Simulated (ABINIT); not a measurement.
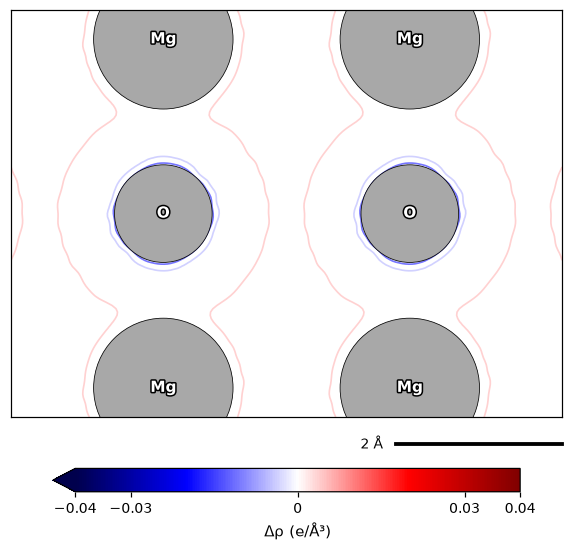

MgO. Difference of the valence pseudo-densities of two functionals at the same geometry, on the (101̄) plane of the calculation cell: AM05 less BLYP.

Space group Fm-3m; a cell that goes back to a database of computed crystals (as listed there, or changed since), not necessarily the ambient phase.

Both computed with ABINIT (plane waves, PAW), on the same k-point mesh. Grey discs cover the atomic cores.

Question: What does the difference map show?

Answer: Against BLYP, AM05 gives more density in the space between the atoms (+0.005 e/Å³ on average).

Time and hardware: of two timed runs behind this (inputs of 2 atoms), the shorter needed 37 s of wall time and the longer 40 s, on one thread of Arm Neoverse V2. The hosts were shared, so the times are rough.
